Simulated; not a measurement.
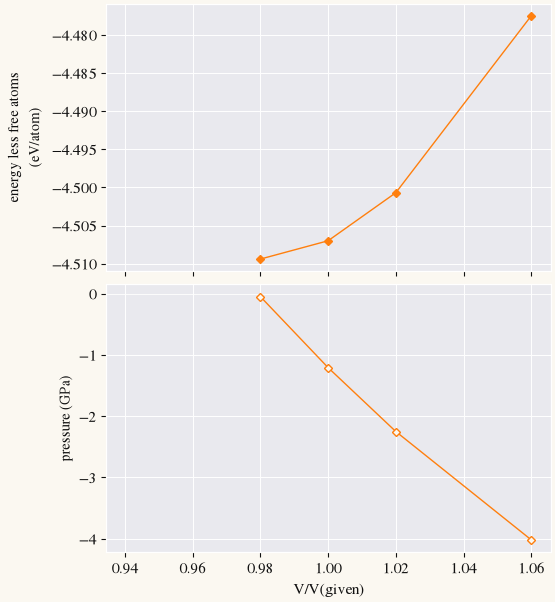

The plot gives the computed energy less free atoms and pressure against V/V(given) for Sb, space group Pm-3m (No. 221).

Cell as given: a = 3.083 Å, b = 3.083 Å, c = 3.083 Å, α = 90.00°, β = 90.00°, γ = 90.00°; 1 atom.

Method: periodic Kohn-Sham DFT of a crystal at fixed atoms, scaled to the stated factor times the given cell; pressure positive in compression, energy less spherical unpolarised free atoms. Level: PBEsol.

```
           setting              value
            method  all-electron LAPW
        relativity             scalar
            k mesh           12×12×12
       occupations        Fermi–Dirac
    smearing width            0.05 eV
basis error target     0.5 (meV/atom)
           nucleus           Gaussian
```

V(given) is 29.31 Å³/atom.

The point at V/V(given) 0.941 is left out of the plot. What does the calculation give there?

```json
{"V/V(given)": "0.941", "energy less free atoms (eV/atom)": "-4.5004", "pressure (GPa)": "2.644"}
```

Keep in mind: no spin-orbit coupling on heavy atoms.

Timing: 5 timed runs behind this took 7.1 to 9.7 s of wall time each (median 7.7 s), on one thread (processor not recorded). The program was a development build.
